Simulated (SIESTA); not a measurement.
## A series of single points on CdTe

System: CdTe (2 atoms in the cell).
Method: Kohn-Sham DFT of a periodic cell, PBEsol, PseudoDojo 0.4 standard, converted to PSML, no spin polarisation (SIESTA 5.4.2).

The 7 runs differ only in the geometry, by an even scaling of the cell at fixed fractional positions. The structure derives from an entry of the Crystallography Open Database.

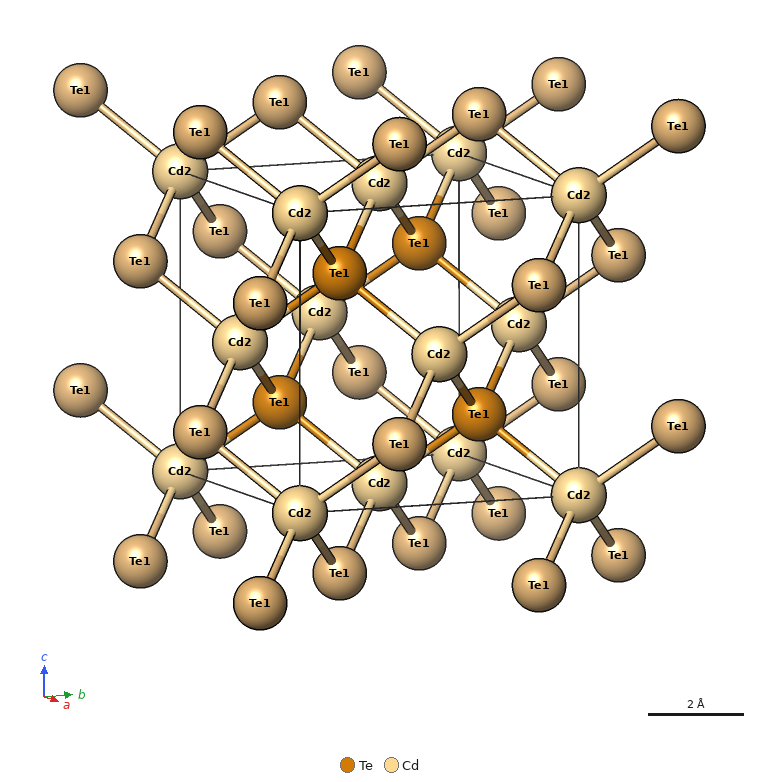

Figure 1. The structure of run 4 (ball-and-stick view of the cell 4 times as large as that of the calculation, set on its symmetry axes, seen slightly off an axis; neighbours outside the cell are drawn fainter; atoms are numbered from 1 in the order of the input).

### Input of run 4
```
SystemName                      CdTe
SystemLabel                     CdTe
NumberOfSpecies                 2
NumberOfAtoms                   2
%block ChemicalSpeciesLabel
  1  52 Te
  2  48 Cd
%endblock ChemicalSpeciesLabel

LatticeConstant                 1.0 Ang
%block LatticeVectors
     0.0000000000     3.2050000000     3.2050000000
     3.2050000000     0.0000000000     3.2050000000
     3.2050000000     3.2050000000     0.0000000000
%endblock LatticeVectors
AtomicCoordinatesFormat         Fractional
%block AtomicCoordinatesAndAtomicSpecies
     0.7500000000     0.7500000000     0.7500000000  1  Te
     0.0000000000     0.0000000000     0.0000000000  2  Cd
%endblock AtomicCoordinatesAndAtomicSpecies

%block kgrid.MonkhorstPack
    7   0   0  0.0
    0   7   0  0.0
    0   0   7  0.0
%endblock kgrid.MonkhorstPack
XC.Functional                   GGA
XC.Authors                      PBEsol
PAO.BasisSize                   DZP
PAO.EnergyShift                 0.002 Ry
Mesh.Cutoff                     800 Ry
OccupationFunction              FD
ElectronicTemperature           0.05 eV
MaxSCFIterations                120
SCF.MustConverge                false
SCF.Mixer.Method                Pulay
SCF.Mixer.Weight                0.25
SCF.Mixer.History               8
SCF.DM.Tolerance                5.0e-05
SCF.H.Tolerance                 1.0e-03 eV
WriteForces                     true
Charge.Mulliken                 end
```

Command:
```bash
siesta < CdTe.fdf > CdTe.out 2>&1
```

Run 2 differs from it as follows:
```diff
-     0.0000000000     3.2050000000     3.2050000000
-     3.2050000000     0.0000000000     3.2050000000
-     3.2050000000     3.2050000000     0.0000000000
+     0.0000000000     3.1616838793     3.1616838793
+     3.1616838793     0.0000000000     3.1616838793
+     3.1616838793     3.1616838793     0.0000000000
```

### Results, with one run withheld

```tsv
run	volume per atom (Å³)	free energy per atom, from the lowest run given (meV)	pressure (GPa)	gap on the mesh (eV)
1	30.947	57.82	6.02	1.35
2	31.605	?	?	?
3	32.263	20.16	3.24	1.18
4	32.922	9.19	2.12	1.09
5	33.580	2.58	1.11	1.01
6	34.239	0.00	0.17	0.93
7	34.897	1.51	−0.68	0.86
```

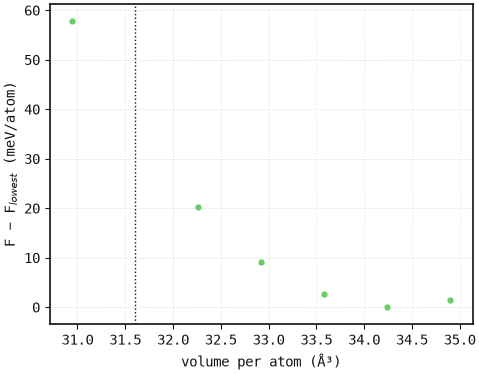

Figure 2. Free energy per atom of the runs given; the dotted line marks run 2.

What should run 2 give?

A cubic polynomial in V^(−2/3) (the Birch–Murnaghan form), fitted to the 6 runs given, misses them by at most 0.11 meV per atom. With x = V^(−2/3) − 0.09701 Å⁻², it reads F = 6.9456 + 5900.6 x + 1.2614e+06 x² − 2.3883e+06 x³ (meV per atom). At run 2 it gives 36.30 meV per atom, and the run itself gives 36.13. The slope of the fit gives a pressure −dF/dV of 4.55 GPa there, and the run prints 4.56 GPa. The fit has its minimum at 34.322 Å³ per atom, where V d²F/dV² gives 47.5 GPa: the bulk modulus at this level, since symmetry fixes the shape and the positions. The gap on the mesh goes, without turning, from 1.35 eV in run 1 to 0.86 eV in run 7; run 2 has 1.26 eV. These are gaps of this functional on this mesh, which can miss the band edges; they aren't the measured gap.

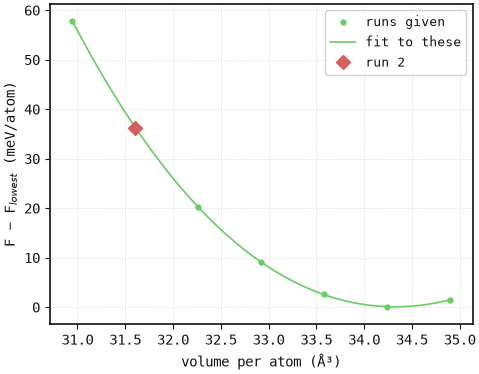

Figure 3. The fit and the withheld run.

### Some lines of the output (run 2)
```
[...]
outcell: Cell volume (Ang**3)        :     63.2099
stepf: Fermi-Dirac step function
siesta: Etot    =     -7614.876407
siesta: FreeEng =     -7614.876407
        iscf     Eharris(eV)        E_KS(eV)     FreeEng(eV)     dDmax    Ef(eV) dHmax(eV)
siesta: E_KS(eV) =            -7616.0338
siesta: E_KS - E_eggbox =     -7616.0338
siesta: Etot    =     -7616.033832
siesta: FreeEng =     -7616.033832
siesta:         Fermi =      -3.819464
siesta: Cell volume =         63.209933 Ang**3
    Orbital volume contribution        =           1.985221 eV
```

Notes: Points of doubt noted for this run: mulliken charges mean little with such far-reaching orbitals. With a small basis of atomic orbitals these values can differ much from converged plane-wave results.

Cost: 7 timed runs behind this (PBEsol single point; inputs of 2 atoms) took 24 to 31 s of wall time each (median 26 s), on one thread of Arm Neoverse V1. Launch command of the longest: `siesta CdTe.fdf > CdTe.out 2>&1`. The hosts were shared with other jobs, which can slow a run.
